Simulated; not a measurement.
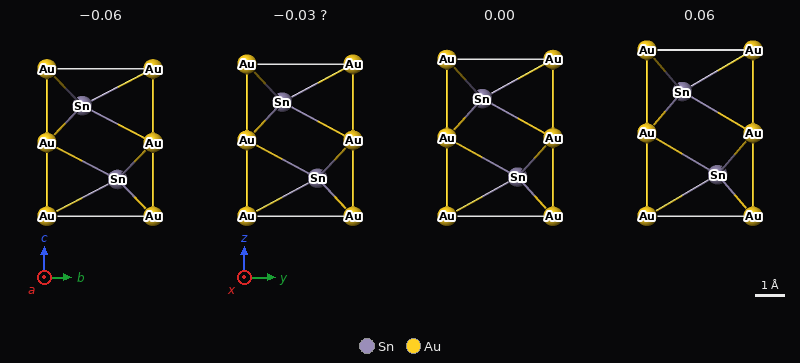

A scan of a crystal of SnAu (P6_3/mmc): the cell is strained along z alone, with the atoms kept at their fractional coordinates. x, y and z are the Cartesian axes of the input. Style: ball-and-stick. Shown: the cell of the calculation, along the a axis.

Method: DFT PBEsol, scalar-relativistic, plane waves, PAW. (plane-wave cutoff 420 eV; k-point mesh 12 × 12 × 10; occupations gaussian; smearing width 0.15 eV; no spin polarisation). Energies (free energies at the smearing named) are counted from the relaxed crystal.

| strain | ΔE (meV/atom) |
| --- | --- |
| −0.0600 | 53.2 |
| −0.0450 | 27.9 |
| −0.0300 | ? |
| −0.0150 | 2.7 |
| 0.0000 | 0.0 |
| 0.0150 | 2.5 |
| 0.0300 | 9.3 |
| 0.0450 | 19.9 |
| 0.0525 | 26.3 |
| 0.0600 | 33.4 |

### One row is withheld. What is its energy?

A straight line between the two neighbours gives 15.3 meV/atom. A cubic through the four nearest rows (−0.0600, −0.0450, −0.0150, 0.0000) gives, with Lagrange weights, (−0.1667)(53.2) + (0.6667)(27.9) + (0.6667)(2.7) + (−0.1667)(0.0) = 11.5 meV/atom. The calculation gives 11.6 meV/atom, so the cubic is 0.1 meV/atom too low and the straight line 3.7 meV/atom too high, as the curve bends upwards here.

The whole profile:

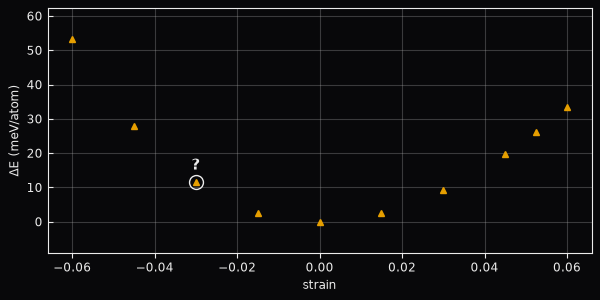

Time and hardware: 10 of the runs behind this (PBEsol single point; inputs of 4 atoms) took 16 to 22 s of wall time each (median 17 s), on one thread of Arm Neoverse V2. Launch command: `dft run input.yaml --threads 1 --pin off --max-ram 2560MiB --backend cpu --events-out ev --progress --plain --runs-dir out`. The hosts were shared, so the times are rough. The program was a development build.
